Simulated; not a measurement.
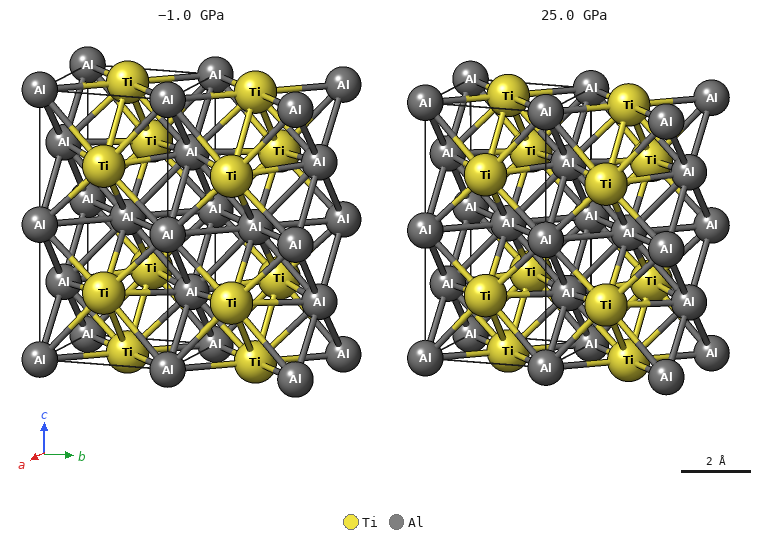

Crystalline Ti3Al5 (set up in Pmmm), relaxed (cell and atoms) at several target pressures. The picture shows the first and the last member. A ball-and-stick model of the cell of the calculation, repeated 1 × 2 × 1 with one cell outlined, seen slightly off an axis.

Computed with an electronic-structure code: DFT PBEsol, scalar-relativistic, plane waves, PAW. Set-up: plane-wave cutoff 420 eV; k-point mesh 10 × 10 × 6; occupations gaussian; smearing width 0.1 eV; no spin polarisation; cell and atoms relaxed; force threshold 0.008 eV/Å.

| pressure (GPa) | volume (Å³/atom) | a (Å) | b (Å) | c (Å) |
| --- | --- | --- | --- | --- |
| −1.0 | 15.779 | 3.895 | 4.014 | 8.074 |
| 0.0 | 15.651 | 3.885 | 4.002 | 8.052 |
| 1.0 | 15.515 | 3.874 | 3.990 | 8.030 |
| 4.0 | ? | ? | ? | ? |
| 12.0 | 14.334 | 3.778 | 3.879 | 7.825 |
| 25.0 | 13.349 | 3.692 | 3.783 | 7.646 |

Q: Fill in the missing row.

A: Murnaghan's form V = V₀(1 + B′P/B₀)^(−1/B′), with V₀ = 15.651 Å³ from the row at zero pressure, fits the other rows with B₀ = 116 GPa and B′ = 3.62 (largest miss 0.010 Å³). At 4.0 GPa it gives 15.651 × (1 + 3.62 × 4.0/116)^(−1/3.62) = 15.151 Å³ per atom. The calculation gives 15.148 Å³/atom (a = 3.845 Å, b = 3.956 Å, c = 7.968 Å). The estimate is 0.003 Å³/atom too high. From the first member to the last: Al–Al 2.896 → 2.716 Å, Al–Al 2.856 → 2.684 Å, Al–Ti 2.932 → 2.763 Å.

The whole series:

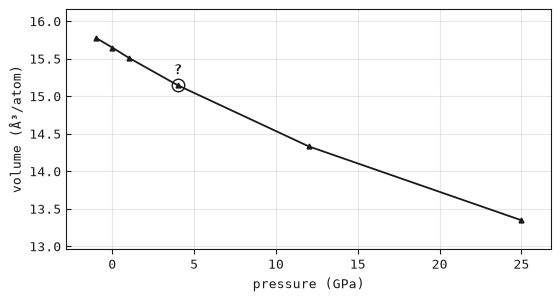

Each member starts from this one structure; whether another phase lies lower wasn't checked.

Cost: 6 of the runs behind this (inputs of 8 atoms) took 54 to 78 s of wall time each (median 57 s), on 2 threads of AMD EPYC 7R43 (Zen 3) or Arm Neoverse V1. For example: PBEsol cell relaxation, 78 s. Launch command: `dft run input.yaml --threads 2 --pin off --max-ram 5120MiB --backend cpu --events-out ev --progress --plain --runs-dir out`. The hosts were shared, and the program was a development build.
